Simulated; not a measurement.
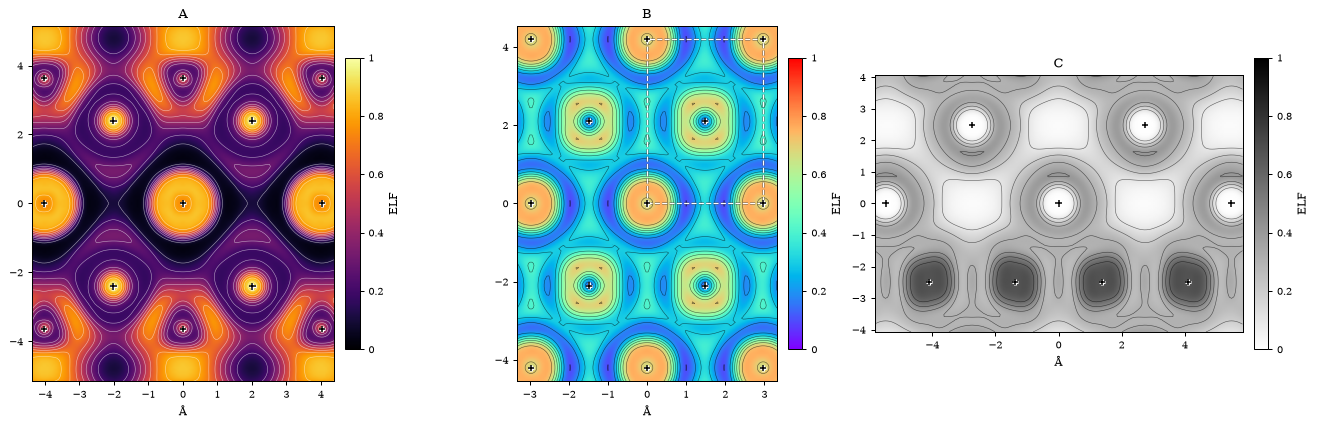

The electron localisation function of 3 systems, each on a plane through atoms (crosses mark nuclei in the plane).

Theory: DFT PBEsol, scalar-relativistic, plane waves, PAW.

System 1: CaCu$_{2}$Si$_{2}$, the (010) plane of the conventional cell. Space group I4/mmm; changed on purpose from its base cell (uniaxial strain along c, a, b and atoms relaxed: -2.0 %); computed without spin polarisation.

System 2: PtPb, the (110) plane of the conventional cell. Space group P6₃/mmc.

```
Pb Pt
1.0
     4.29562    0.00000    0.00000
    -2.14781    3.72012    0.00000
     0.00000    0.00000    5.47794
Pb Pt
2 2
Direct
  0.33333 0.66667 0.25000
  0.66667 0.33333 0.75000
  0.00000 0.00000 0.00000
  0.00000 0.00000 0.50000
```

System 3: VRu, the (110) plane of the conventional cell. Space group Pm-3m; spin-polarised.

**Match each panel to its system.**

Panel A is system 1, CaCu$_{2}$Si$_{2}$: the plane holds Ca, Si and Cu. Cu–Si (2.36 Å): the ELF peaks at about 0.75 in the valence shell of Si, 0.9 Å from its nucleus, and is about 0.50 at the midpoint. Panel B is system 3, VRu: the plane holds V and Ru. V–Ru (2.57 Å): the ELF is about 0.30 at the midpoint (no shared electron pair shows on this line). Panel C is system 2, PtPb: the plane holds Pb and Pt. Pt–Pt (2.74 Å): the ELF is about 0.35 at the midpoint: no localised pair shows between them.

Timing: 3 timed runs behind this (inputs of 2 to 10 atoms) took 42 s to 4.9 min of wall time each, on one thread of Arm Neoverse V1. Launch command: `dft run input.yaml --threads 1 --pin off --max-ram 2560MiB --backend cpu --events-out ev --progress --plain --runs-dir out`. The hosts were shared, so the times are rough. The program was a development build.
